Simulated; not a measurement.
# PbI2: Wannier runs under varied settings

Which of these Wannier inputs for PbI2 end well? Each is run as it stands.

Method: plane waves, PAW; the settings change from run to run, as each input shows.

2 further runs of the same task are left out: 2 that didn't finish.

## Step 1: The system as given

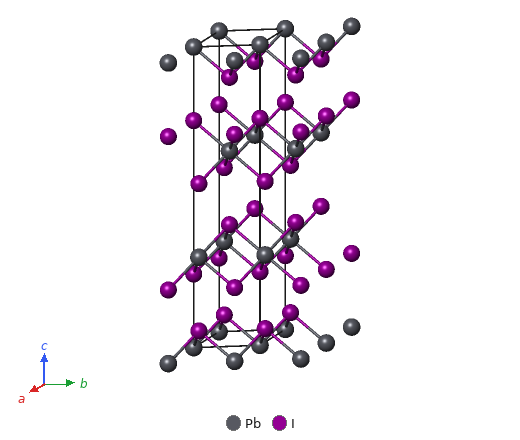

The starting structure, seen slightly off an axis (lead dark grey, iodine purple). 2×2×1 cells are drawn. Atoms on the faces are drawn again on the opposite ones. The cell drawn here is the conventional one.

Coordinates:

```xyz
3
Lattice="2.2819 1.3175 7.0786 -2.2819 1.3175 7.0786 0.0000 -2.6350 7.0786" Properties=species:S:1:pos:R:3 pbc="T T T"
Pb    0.0000    0.0000    0.0000
I     0.0000    0.0000    5.2012
I     0.0000    0.0000   16.0345
```

Cell and atoms come from an earlier r2SCAN+rVV10 relaxation. No run includes spin-orbit coupling, which matters for I, Pb.

## Step 2: Try 1

The input, input.yaml:

```yaml
crystal:
  lattice:
    - [2.2819410127, 1.3174792579, 7.0785704472]
    - [-2.2819410127, 1.3174792579, 7.0785704472]
    - [0.0, -2.634958516, 7.0785704471]
  atoms:
    - { symbol: Pb, position: [0.0, 0.0, 0.0] }
    - { symbol: I, position: [0.2449266801, 0.2449266801, 0.2449266801] }
    - { symbol: I, position: [0.7550733199, 0.7550733199, 0.7550733199] }
kpoints:
  mp_grid: { grid: [6, 6, 6] }
  band_path:
    path:
      - [[0.0, 0.0, 0.0], [0.5, 0.5, 0.5], [0.8102390123973, 0.1897609876027, 0.5]]
      - [[0.5, -0.1897609876027, 0.1897609876027], [0.5, 4.549079469943e-17, 9.643865415111e-17], [0.0, 0.0, 0.0], [0.3448804938013, -0.3448804938013, -3.489542876255e-17]]
      - [[0.6551195061987, 4.723589554386e-17, 0.3448804938013], [0.5, 8.276385008144e-19, 0.5], [0.0, 0.0, 0.0]]
    npoints: 10
hamiltonian:
  xc: pbe
scf:
  occupations: { method: fixed }
  n_extra_bands: 6
output:
  forces: false
  stress: false
  eigenvalues: true
  wannier:
    kmesh: [4, 4, 4]
    projections: [{ species: Si, l: p }]
    minimise: true
    write_hr: true
    conv_tol: 1.0e-08
    max_iter: 1000
```

The run is started by

```bash
$ dft run input.yaml --threads 4 --pin off --max-ram 3686MiB --backend cpu --events-out ev --progress --plain --runs-dir out
```

Output:

```text
Error: inconsistent input (output.wannier.projections[].species, crystal.atoms): output.wannier: Si is not a species of this cell
```

Wall time 0.08 s (4 threads of Arm Neoverse N1, shared host); peak memory 0.082 GiB.

Diagnosis: The program refused the input. The projections name an element that isn't in the cell. To mend it, name an element of the cell.

## Step 3: Try 2

Changes to input.yaml since step 2:

```diff
@@ -28,3 +28,3 @@
     kmesh: [4, 4, 4]
-    projections: [{ species: Si, l: p }]
+    projections: [{ species: I, l: p, shell: 5 }]
     minimise: true
@@ -33 +33,2 @@
     max_iter: 1000
+    disentanglement: { window: [-16.14, 10.35], frozen_window: [1.87, 9.38] }
```

The run is started by

```bash
$ dft run input.yaml --threads 4 --pin off --max-ram 3686MiB --backend cpu --events-out ev --progress --plain --runs-dir out
```

Output:

```text
Warning: RAYON_NUM_THREADS=4 ignored (pool sized by the plan → 4); use --threads N
basis.fft_grid_basis auto: the FFT boxes are laid along the combinations [[1, 0, -1], [0, 1, -1], [0, 0, 1]] of the cell's own vectors, 4.564, 4.564 and 7.553 Å long. The dense box has 32×32×54 points. Along the cell's own vectors, as sized, it would have 54×54×54, 2.85 times as many. Of the 12 symmetry operations that the crystal satisfies within crystal.symmetry.tolerance (time reversal apart; of a slab, those that keep its plane) the dense box along the cell's own vectors carries 12, and the one as laid loses 8 of those. basis.fft_grid_basis: typed keeps the cell's own vectors: state it where this run's energies or levels are differenced outside the engine with another run's, or held beside a run that keeps those vectors.
scf.n_extra_bands = 6 over 24 filled bands (N_el = 48.0): the run solves 30 bands
Engine: dft, aarch64-unknown-linux-gnu
Pseudopotentials: kind: paw
Pseudopotential: Pb, paw, valence charge 14, recommended cutoff 420 eV (normal), Pb.paw
Pseudopotential: I, paw, valence charge 17, recommended cutoff 420 eV (normal), I.paw
Functional definition: PBE
  parameter kappa = 0.804
  parameter beta = 0.06672455060314922
  exchange = pbe_x(kappa = kappa, mu = beta*pi^2/3)
  correlation = pbe_c(beta = beta)
Crystal: 3 atoms, lattice volume = 127.687 Å³
Basis set: ecut = 420 eV, 2519 PW (Γ), FFT grids on a1−a3, a2−a3, a3
Bands: 30, of which v1, the nominal top of the filled ones, is band 24 counted from 1 (23 counted from 0)
Symmetry: 12 space group operations
Space group: R-3m (ITA 166), of the structure as read, at distance tolerance 5.0e-5 Å
k-points: 32 of 216
Non-local potential: Pb, projectors of the file, l = 0: 2, l = 1: 2, l = 2: 2, l = 3: 2
Non-local potential: I, projectors of the file, l = 0: 2, l = 1: 2, l = 2: 2, l = 3: 2
PAW form: soft (Blöchl's): semilocal exchange-correlation on the pseudo side does not see the compensation charge
PAW one-centre angular grid: Pb, 590 points (default); XC on 64 Gauss nodes
PAW one-centre angular grid: I, 590 points (default); XC on 64 Gauss nodes
Initial density: superposition of atomic densities (neutral atoms: chi_scale 0, normalization atom), corrected by the library's trained network
Initial wavefunctions: pseudopotential atomic-orbital guess
Functional: x = pbe(κ = 0.804, μ = 0.2195149727645171), c = pbe(β = 0.06672455060314922)
SCF iter   1: F=—  HF=-26934.200653 eV  |F-HF|=—  |Δ(HF+E_count)|=         —  Δρ=6.33e-4  dr2=6.45e-4  ethr=1.77e-3  ⟨swp⟩=5.4  Hψ=3544  notcnv=0  defer=115
preconditioner: auto → Resta (q_TF=auto, 2.318 Å⁻¹)  ε∞=2.6  [insulator: Δε(μ)=2.240 eV  Ē_g=13.932 eV  n_scr=28 (ndim 8)  ℏωp=17.4 eV  f_vac=0.126  ε∞_Penn≈2.6]
SCF iter   2: F=—  HF=-26934.198868 eV  |F-HF|=—  |Δ(HF+E_count)|=   1.79e-3  Δρ=4.76e-4  dr2=2.16e-4  ethr=1.34e-6  ⟨swp⟩=3.0  Hψ=2391  notcnv=0  defer=126
SCF iter   3: F=—  HF=-26934.198945 eV  |F-HF|=—  |Δ(HF+E_count)|=   7.74e-5  Δρ=2.43e-4  dr2=3.96e-5  ethr=4.50e-7  ⟨swp⟩=3.0  Hψ=1670  notcnv=0  defer=124
SCF iter   4: F=—  HF=-26934.199019 eV  |F-HF|=—  |Δ(HF+E_count)|=   7.32e-5  Δρ=5.26e-5  dr2=4.26e-6  ethr=8.25e-8  ⟨swp⟩=3.0  Hψ=1671  notcnv=0  defer=110
SCF iter   5: F=—  HF=-26934.199028 eV  |F-HF|=—  |Δ(HF+E_count)|=   9.37e-6  Δρ=2.51e-5  dr2=7.02e-7  ethr=8.88e-9  ⟨swp⟩=3.0  Hψ=1804  notcnv=0  defer=119
SCF iter   6: F=-26934.199028 eV  HF=-26934.199028 eV  |F-HF|=2.31e-8  |Δ(HF+E_count)|=   4.83e-7  Δρ=3.96e-6  dr2=2.70e-8  ethr=2.08e-10  ⟨swp⟩=10.4  Hψ=5792  notcnv=0
SCF 1 converged in 6 iterations: F = -26934.199028 eV  dr2 = 2.70e-8
NSCF: frozen V_eff on 73 k-points
NSCF: frozen V_eff on 16 k-points
the Wannier pass solved 16 of the 64 points of its mesh, and has the states at the others by symmetry: states obtained by the crystal's operations at points that were solved too leave a residual of 2.85e-13 eV (read by the count's bands and the next), within 8.33e-6 eV
NSCF: frozen V_eff on 16 k-points
the Wannier pass solved 16 of the 64 points of its mesh, and has the states at the others by symmetry: states obtained by the crystal's operations at points that were solved too leave a residual of 2.88e-13 eV (read by the count's bands and the next), within 8.33e-6 eV
SCF converged after 6 iterations
Free energy (F): -26934.199028 eV
Harris-Foulkes:  -26934.199028 eV  (|F-HF|=2.31e-8)
Internal energy: -26934.199028 eV  (E = F + TS)
E sigma→0 (E₀):  -26934.199028 eV
Fermi energy:    4.971984 eV
--- Per-component energies (eV) ---
  E_band       = -880.222157
  E_kinetic    = 663.758695
  E_local      = -5547.585071  (includes V_loc(G=0)·N_el)
  E_nonlocal   = 167.996849
  E_hartree    = 2693.610284
  E_xc         = -477.007501
  E_vxc        = -389.409681  (∫ρ·V_xc dr)
  E_paw        = -20034.809370  (= ΣΔE_a)
  E_vpaw       = -1162.202807  (= ΣTr[D̂ρ^β])
  E_aug_tail   = 0.000032  (compensation charges beyond the density's cutoff)
  E_ewald      = -4400.162946
  E_smearing   = -0.000000  (= −TS)
  E_closure    = 0.000000  (closes the sum)
  Σ components = -26934.199028   (vs F -26934.199028, Δ=0.00e0)
--- Band table (eV; the first three rows and the last of 32) ---
  k-point 0: bands = ["-38.9367", "-38.9367", "-38.9364", "-38.9364", "-38.9361", "-38.9361", "-38.9312", "-38.9312", "-38.9311", "-38.9311", "-11.2027", "-11.2027", "-11.1884", "-11.1820", "-11.1820", "-7.2037", "-6.5017", "-1.9592", "3.7813", "3.9836", "3.9836", "4.0539", "4.0539", "4.1635", "7.4205", "8.1856", "8.1856", "11.2203", "12.3692", "12.3692"]
  k-point 1: bands = ["-38.9367", "-38.9367", "-38.9364", "-38.9364", "-38.9361", "-38.9361", "-38.9311", "-38.9311", "-38.9311", "-38.9310", "-11.2115", "-11.1993", "-11.1863", "-11.1835", "-11.1809", "-7.0801", "-6.4529", "-2.0260", "2.8185", "3.3323", "3.6791", "4.0569", "4.1840", "4.7317", "7.8196", "8.2116", "8.4612", "11.6370", "12.0912", "12.7528"]
  k-point 2: bands = ["-38.9367", "-38.9366", "-38.9363", "-38.9363", "-38.9362", "-38.9362", "-38.9311", "-38.9311", "-38.9310", "-38.9310", "-11.2308", "-11.1958", "-11.1892", "-11.1773", "-11.1754", "-6.7733", "-6.3843", "-2.2542", "2.2068", "2.6647", "3.2927", "3.8065", "3.9153", "4.5986", "8.0732", "8.8721", "8.9628", "11.0535", "12.3394", "13.1148"]
  k-point 31: bands = ["-38.9367", "-38.9367", "-38.9363", "-38.9363", "-38.9362", "-38.9362", "-38.9311", "-38.9311", "-38.9311", "-38.9311", "-11.2027", "-11.2027", "-11.1884", "-11.1820", "-11.1820", "-7.0432", "-6.7163", "-1.8004", "3.0647", "3.8205", "3.8205", "4.2245", "4.2245", "4.9720", "7.2129", "8.2241", "8.2241", "11.2591", "12.7004", "12.7004"]
WARN: one of the run's output files is refused, and neither it nor the files that depend on it are written in full: <dir> frozen window holds 9 > num_wann = 6 bands at ik = 0 (ik counts from 0, the k-points of the .win, .mmn and .eig files from 1)
Error: frozen window holds 9 > num_wann = 6 bands at ik = 0 (ik counts from 0, the k-points of the .win, .mmn and .eig files from 1)
```

Wall time 12 s (4 threads of Arm Neoverse N1, shared host); peak memory 0.45 GiB.

**Diagnosis.** It ended in an error. The frozen window holds more states than there are functions. Cure: project on all shells that make up the frozen bands, or narrow the frozen window.

## Step 4: Try 3

Changes to input.yaml since step 3:

```diff
@@ -21,3 +21,3 @@
   occupations: { method: fixed }
-  n_extra_bands: 6
+  n_extra_bands: 7
 output:
@@ -28,3 +28,3 @@
     kmesh: [4, 4, 4]
-    projections: [{ species: I, l: p, shell: 5 }]
+    projections: [{ species: Pb, l: s, shell: 6 }, { species: I, l: p, shell: 5 }]
     minimise: true
@@ -33,2 +33,3 @@
     max_iter: 1000
-    disentanglement: { window: [-16.14, 10.35], frozen_window: [1.87, 9.38] }
+    disentanglement: { window: [-5.03, 19.21], frozen_window: [-2.03, 8.01] }
+    stability_check: false
```

The run is started by

```bash
$ dft run input.yaml --threads 4 --pin off --max-ram 3686MiB --backend cpu --events-out ev --progress --plain --runs-dir out
```

Output:

```text
Warning: RAYON_NUM_THREADS=4 ignored (pool sized by the plan → 4); use --threads N
basis.fft_grid_basis auto: the FFT boxes are laid along the combinations [[1, 0, -1], [0, 1, -1], [0, 0, 1]] of the cell's own vectors, 4.564, 4.564 and 7.553 Å long. The dense box has 32×32×54 points. Along the cell's own vectors, as sized, it would have 54×54×54, 2.85 times as many. Of the 12 symmetry operations that the crystal satisfies within crystal.symmetry.tolerance (time reversal apart; of a slab, those that keep its plane) the dense box along the cell's own vectors carries 12, and the one as laid loses 8 of those. basis.fft_grid_basis: typed keeps the cell's own vectors: state it where this run's energies or levels are differenced outside the engine with another run's, or held beside a run that keeps those vectors.
scf.n_extra_bands = 7 over 24 filled bands (N_el = 48.0): the run solves 31 bands
[... 9 set-up lines as earlier in the session ...]
Crystal: 3 atoms, lattice volume = 127.687 Å³
Basis set: ecut = 420 eV, 2519 PW (Γ), FFT grids on a1−a3, a2−a3, a3
Bands: 31, of which v1, the nominal top of the filled ones, is band 24 counted from 1 (23 counted from 0)
[... 2 set-up lines as earlier in the session ...]
k-points: 32 of 216
[... 8 set-up lines as earlier in the session ...]
SCF iter   1: F=—  HF=-26934.200665 eV  |F-HF|=—  |Δ(HF+E_count)|=         —  Δρ=6.36e-4  dr2=6.51e-4  ethr=1.77e-3  ⟨swp⟩=5.4  Hψ=3643  notcnv=0  defer=147
preconditioner: auto → Resta (q_TF=auto, 2.318 Å⁻¹)  ε∞=2.5  [insulator: Δε(μ)=2.240 eV  Ē_g=14.378 eV  n_scr=28 (ndim 8)  ℏωp=17.4 eV  f_vac=0.126  ε∞_Penn≈2.5]
SCF iter   2: F=—  HF=-26934.198871 eV  |F-HF|=—  |Δ(HF+E_count)|=   1.79e-3  Δρ=4.81e-4  dr2=2.15e-4  ethr=1.36e-6  ⟨swp⟩=3.0  Hψ=2416  notcnv=0  defer=157
SCF iter   3: F=—  HF=-26934.198945 eV  |F-HF|=—  |Δ(HF+E_count)|=   7.45e-5  Δρ=2.49e-4  dr2=4.09e-5  ethr=4.49e-7  ⟨swp⟩=3.0  Hψ=1679  notcnv=0  defer=155
SCF iter   4: F=—  HF=-26934.199019 eV  |F-HF|=—  |Δ(HF+E_count)|=   7.35e-5  Δρ=5.28e-5  dr2=4.55e-6  ethr=8.52e-8  ⟨swp⟩=2.1  Hψ=1377  notcnv=0  defer=142
SCF iter   5: F=—  HF=-26934.199028 eV  |F-HF|=—  |Δ(HF+E_count)|=   9.15e-6  Δρ=2.58e-5  dr2=7.38e-7  ethr=9.47e-9  ⟨swp⟩=3.0  Hψ=1838  notcnv=0  defer=151
SCF iter   6: F=-26934.199028 eV  HF=-26934.199028 eV  |F-HF|=1.83e-8  |Δ(HF+E_count)|=   4.33e-7  Δρ=3.97e-6  dr2=2.83e-8  ethr=2.08e-10  ⟨swp⟩=10.6  Hψ=6185  notcnv=0
SCF 1 converged in 6 iterations: F = -26934.199028 eV  dr2 = 2.83e-8
NSCF: frozen V_eff on 73 k-points
NSCF: frozen V_eff on 16 k-points
the Wannier pass solved 16 of the 64 points of its mesh, and has the states at the others by symmetry: states obtained by the crystal's operations at points that were solved too leave a residual of 2.95e-13 eV (read by the count's bands and the next), within 8.33e-6 eV
NSCF: frozen V_eff on 16 k-points
the Wannier pass solved 16 of the 64 points of its mesh, and has the states at the others by symmetry: states obtained by the crystal's operations at points that were solved too leave a residual of 3.69e-13 eV (read by the count's bands and the next), within 8.33e-6 eV
NSCF: frozen V_eff on 16 k-points
the Wannier pass solved 16 of the 64 points of its mesh, and has the states at the others by symmetry: states obtained by the crystal's operations at points that were solved too leave a residual of 4.17e-13 eV (read by the count's bands and the next), within 8.33e-6 eV
SCF converged after 6 iterations
Free energy (F): -26934.199028 eV
Harris-Foulkes:  -26934.199028 eV  (|F-HF|=1.83e-8)
Internal energy: -26934.199028 eV  (E = F + TS)
E sigma→0 (E₀):  -26934.199028 eV
Fermi energy:    4.971982 eV
--- Per-component energies (eV) ---
  E_band       = -880.222199
  E_kinetic    = 663.758710
  E_local      = -5547.585162  (includes V_loc(G=0)·N_el)
  E_nonlocal   = 167.996711
  E_hartree    = 2693.610428
  E_xc         = -477.007522
  E_vxc        = -389.409711  (∫ρ·V_xc dr)
  E_paw        = -20034.809278  (= ΣΔE_a)
  E_vpaw       = -1162.202852  (= ΣTr[D̂ρ^β])
  E_aug_tail   = 0.000032  (compensation charges beyond the density's cutoff)
  E_ewald      = -4400.162946
  E_smearing   = -0.000000  (= −TS)
  E_closure    = 0.000000  (closes the sum)
  Σ components = -26934.199028   (vs F -26934.199028, Δ=0.00e0)
--- Band table (eV; the first three rows and the last of 32) ---
  k-point 0: bands = ["-38.9368", "-38.9367", "-38.9364", "-38.9364", "-38.9361", "-38.9361", "-38.9312", "-38.9312", "-38.9311", "-38.9311", "-11.2027", "-11.2027", "-11.1884", "-11.1820", "-11.1820", "-7.2037", "-6.5017", "-1.9592", "3.7813", "3.9836", "3.9836", "4.0539", "4.0539", "4.1635", "7.4205", "8.1856", "8.1856", "11.2203", "12.3692", "12.3692", "12.7255"]
  k-point 1: bands = ["-38.9367", "-38.9367", "-38.9364", "-38.9364", "-38.9362", "-38.9361", "-38.9312", "-38.9311", "-38.9311", "-38.9311", "-11.2115", "-11.1993", "-11.1862", "-11.1835", "-11.1809", "-7.0801", "-6.4529", "-2.0260", "2.8185", "3.3323", "3.6790", "4.0569", "4.1840", "4.7317", "7.8196", "8.2117", "8.4612", "11.6370", "12.0912", "12.7528", "12.8066"]
  k-point 2: bands = ["-38.9367", "-38.9366", "-38.9364", "-38.9363", "-38.9362", "-38.9362", "-38.9311", "-38.9311", "-38.9310", "-38.9310", "-11.2308", "-11.1957", "-11.1891", "-11.1773", "-11.1754", "-6.7733", "-6.3843", "-2.2542", "2.2068", "2.6647", "3.2927", "3.8065", "3.9153", "4.5986", "8.0732", "8.8721", "8.9628", "11.0535", "12.3394", "13.1148", "13.2105"]
  k-point 31: bands = ["-38.9367", "-38.9367", "-38.9363", "-38.9363", "-38.9362", "-38.9362", "-38.9312", "-38.9312", "-38.9311", "-38.9311", "-11.2027", "-11.2027", "-11.1883", "-11.1820", "-11.1820", "-7.0432", "-6.7163", "-1.8004", "3.0647", "3.8205", "3.8205", "4.2245", "4.2245", "4.9720", "7.2129", "8.2241", "8.2241", "11.2591", "12.7004", "12.7004", "13.0085"]
WARN: one of the run's output files is refused, and neither it nor the files that depend on it are written in full: <dir> frozen window holds 8 > num_wann = 7 bands at ik = 0 (ik counts from 0, the k-points of the .win, .mmn and .eig files from 1)
Error: frozen window holds 8 > num_wann = 7 bands at ik = 0 (ik counts from 0, the k-points of the .win, .mmn and .eig files from 1)
```

Wall time 19 s (4 threads of Arm Neoverse N1, shared host); peak memory 0.46 GiB.

What is wrong: The run stopped with an error. The frozen window holds more states than there are functions. To mend it, project on all shells that make up the frozen bands, or narrow the frozen window.

## Step 5: Summary

```tsv
try	settings	ended	fault	time
1	PBE, 0 functions, 4×4×4	refused	the projections name an element that isn't in the cell	0.08 s
2	PBE, 6 functions, 4×4×4, window -16.14 to 10.35 eV, frozen 1.87 to 9.38 eV	stopped by an error	the frozen window holds more states than there are functions	12 s
3	PBE, 7 functions, 4×4×4, window -5.03 to 19.21 eV, frozen -2.03 to 8.01 eV	stopped by an error	the frozen window holds more states than there are functions	19 s
```

**Reading.** 1 refused, 2 stopped by an error. No run passed without a fault or warning, so no result is quoted.
